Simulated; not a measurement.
Input file:

```
crystal:
  lattice:
    - [3.3077869865, 0.0, 0.0]
    - [-1.6538934933, 2.8646275606, 0.0]
    - [0.0, 0.0, 4.98288167]
  atoms:
    - { symbol: Mg, position: [0.33333333, 0.66666667, 0.00215974] }
    - { symbol: Mg, position: [0.66666667, 0.33333333, 0.50215974] }
    - { symbol: O, position: [0.33333333, 0.66666667, 0.40244026] }
    - { symbol: O, position: [0.66666667, 0.33333333, 0.90244026] }
basis:
  ecutwfc: 420
kpoints:
  mp_grid: { grid: [12, 12, 6] }
hamiltonian:
  xc: pbe
scf:
  occupations: { method: gaussian, width: 0.02 }
output:
  forces: true
  stress: true
  eigenvalues: true
  write_density: true
  write_potential: true
  elf: true
  volumetric_format: npy
relax:
  adjacent_minimum: "off"
  f_tol: 0.005
  max_steps: 80
  cell: { stress_tol: 0.05 }
```

Command:

```sh
dft run input.yaml --threads 4 --pin off --max-ram 11264MiB --backend cpu --events-out ev --progress --plain --runs-dir out
```

Below, planes, directions and counts refer to the conventional cell (a = 3.32 Å, b = 3.32 Å, c = 5.12 Å, α = 90.00°, β = 90.00°, γ = 120.00°).

The fields are those of the run's last geometry, not of the input's.

Space group P6₃mc; a structure from a database of computed crystals, not necessarily the ambient phase.

These are results of DFT PBE, scalar-relativistic, plane waves, PAW, not measurements.

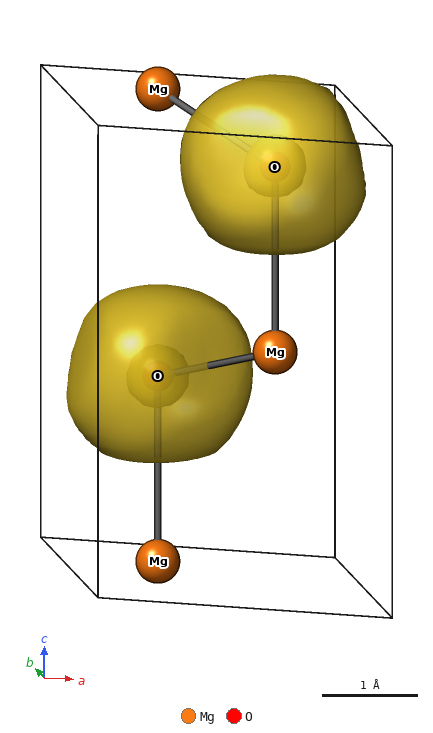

MgO. Isosurface of the ELF at 0.65 (yellow), seen slightly off an axis. Core shells and regions of very low density are left out. Sticks mark near contacts.

In a PAW calculation such maps are meaningful between the atoms, not at the nuclei.

Question: Identify the bonds, lone pairs and shells in this picture.

Answer: At this value the surface marks out two regions wrapped around O (the valence shell of each), counted in one cell of 4 atoms. Regions shared between cells count once. Profiles from the grid: Mg–O (1.99 Å): the ELF peaks at about 0.85 in the valence shell of O, 0.7 Å from its nucleus, and is about 0.35 at the midpoint; a largely ionic contact.

Timing: a run of the PBE cell relaxation behind this (4 atoms in its input) took 15 s of wall time on 4 threads of Intel Xeon Platinum 8259CL (Skylake/Cascade Lake), with a peak memory of 0.47 GiB. The host was shared, and the program was a development build.
